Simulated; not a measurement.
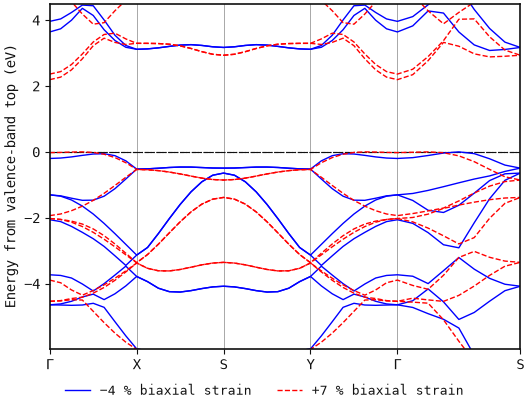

Band structures of SnO (slab), 4 atoms in the cell, in two conditions, on a common k axis. Each is counted from its own valence-band top. Computed with an electronic-structure code: DFT PBE+D3(BJ), scalar-relativistic, plane waves, PAW, no spin polarisation.

What does the change do to the gap?

Answer. With −4 % biaxial strain the gap along the path is 3.08 eV, indirect; with +7 % biaxial strain the gap along the path is 2.19 eV, nearly direct. The change is −0.89 eV from the first to the second.

The top valence band spans 0.5 eV in the first set and 0.9 eV in the second.

Of two timed runs behind this (PBE+D3(BJ) relaxation; inputs of 4 atoms), the shorter took 44 s of wall time and the longer 46 s, on 2 threads of Arm Neoverse N1. The hosts were shared, and the program was a development build.
